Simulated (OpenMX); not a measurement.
## FePt: 7 runs along one coordinate

System: FePt (P4/mmm, 2 atoms in the cell).
Method: Kohn-Sham DFT of a periodic cell, PBE, OpenMX 2013 PBE set, spin-polarised (OpenMX 3.8.5).

The 7 runs differ only in the geometry, by an even scaling of the cell at fixed fractional positions. The structure derives from an entry of the Crystallography Open Database.

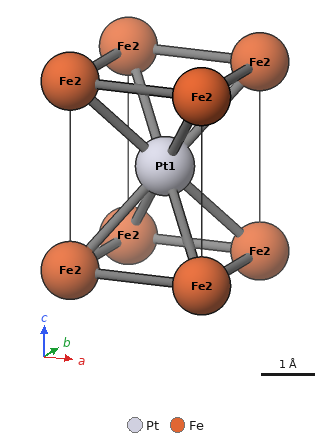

Figure 1. The structure of run 4 (ball-and-stick view of the cell of the calculation, seen slightly off an axis; atoms are numbered from 1 in the order of the input). An atom can appear more than once, as a periodic image.

## Input of run 4
```
System.CurrrentDirectory             ./
System.Name                          FePt
DATA.PATH                            ./DFT_DATA13
level.of.stdout                      1
level.of.fileout                     0
Species.Number                       2
<Definition.of.Atomic.Species
  Pt  Pt7.0-s3p2d2           Pt_PBE13
  Fe  Fe6.0H-s2p2d1          Fe_PBE13H
Definition.of.Atomic.Species>

Atoms.Number                         2
Atoms.SpeciesAndCoordinates.Unit     FRAC
<Atoms.SpeciesAndCoordinates
    1  Pt    0.5000000000    0.5000000000    0.5000000000   8.000  8.000
    2  Fe    0.0000000000    0.0000000000    0.0000000000   9.500  6.500
Atoms.SpeciesAndCoordinates>

Atoms.UnitVectors.Unit               Ang
<Atoms.UnitVectors
     2.7235000000    0.0000000000    0.0000000000
     0.0000000000    2.7235000000    0.0000000000
     0.0000000000    0.0000000000    3.7200000000
Atoms.UnitVectors>

scf.XcType                           GGA-PBE
scf.SpinPolarization                 on
scf.ElectronicTemperature            580.226
scf.energycutoff                     500.0
scf.maxIter                          160
scf.EigenvalueSolver                 band
scf.Kgrid                            11 11 7
scf.Mixing.Type                      rmm-diisk
scf.Init.Mixing.Weight               0.01
scf.Min.Mixing.Weight                0.001
scf.Max.Mixing.Weight                0.2
scf.Mixing.History                   40
scf.Mixing.StartPulay                15
scf.criterion                        1.0e-8
scf.stress.tensor                    on
MD.Type                              nomd
Band.dispersion                      on
Band.Nkpath                          9
<Band.kpath
    7   0.000000  0.000000  0.000000    0.000000  0.500000  0.000000  G X
    7   0.000000  0.500000  0.000000    0.500000  0.500000  0.000000  X M
    9   0.500000  0.500000  0.000000    0.000000  0.000000  0.000000  M G
    5   0.000000  0.000000  0.000000    0.000000  0.000000  0.500000  G Z
    7   0.000000  0.000000  0.500000    0.000000  0.500000  0.500000  Z R
    7   0.000000  0.500000  0.500000    0.500000  0.500000  0.500000  R A
    9   0.500000  0.500000  0.500000    0.000000  0.000000  0.500000  A Z
    5   0.000000  0.500000  0.000000    0.000000  0.500000  0.500000  X R
    5   0.500000  0.500000  0.000000    0.500000  0.500000  0.500000  M A
Band.kpath>
```

Command:
```bash
openmx FePt.dat -nt 1 > FePt.std
```

Run 5 has the same physical settings and fractional positions; its lattice vectors (Å) are:
```
   2.741537    0.000000    0.000000
   0.000000    2.741537    0.000000
   0.000000    0.000000    3.744636
```

## Results, with one run withheld

| run | volume per atom (Å³) | free energy per atom, from the lowest run given (meV) |
| --- | --- | --- |
| 1 | 12.969 | 97.91 |
| 2 | 13.245 | 59.02 |
| 3 | 13.521 | 31.09 |
| 4 | 13.796 | 12.53 |
| 5 | 14.072 | ? |
| 6 | 14.348 | 0.00 |
| 7 | 14.624 | 4.77 |

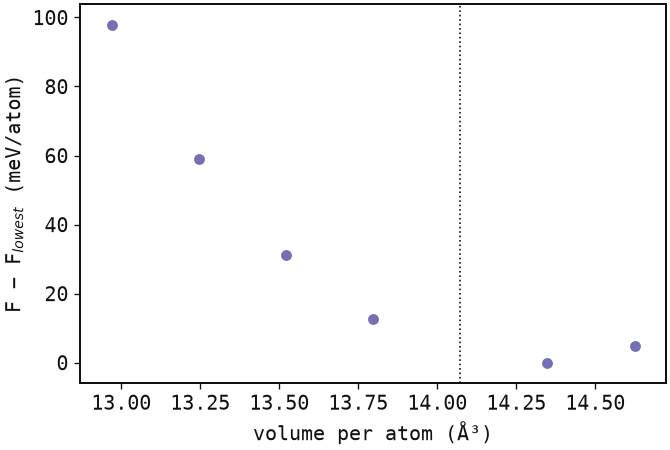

Figure 2. Free energy per atom of the runs given; the dotted line marks run 5.

Fit the runs given and predict run 5.

A cubic polynomial in V^(−2/3) (the Birch–Murnaghan form), fitted to the 6 runs given, misses them by at most 0.13 meV per atom. With x = V^(−2/3) − 0.17440 Å⁻², it reads F = 16.095 + 6956.9 x + 7.5452e+05 x² + 8.4845e+05 x³ (meV per atom). At run 5 it gives 2.42 meV per atom, and the run itself gives 2.38. The fit has its minimum at 14.298 Å³ per atom, where V d²F/dV² gives 213 GPa. Cell shape and fractional positions are held, so this is the stiffness under even scaling; the relaxed bulk modulus wasn't computed.

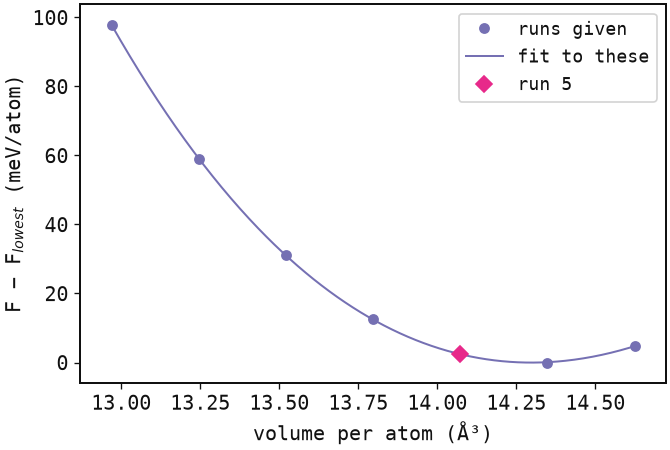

Figure 3. The fit and the withheld run.

## Some lines of the output (run 5)
```
[...]
  Cell_Volume =    189.930354215766 (Bohr^3)
        Total energy (Hartree) at MD = 1
   kloop=0
   kloop=1
   kloop=423
```

Notes: Spin–orbit coupling is left out, which matters for Pt. With a small basis of atomic orbitals these values can differ much from converged plane-wave results.

Wall times with 2 atoms in the input: PBE single point (6 runs), 2.8 to 3.2 min each; PBE band structure, 3.1 min. They ran on one thread of Arm Neoverse V2. The times give a sense of scale, and aren't a controlled comparison. The hosts were shared with other jobs, which can slow a run.
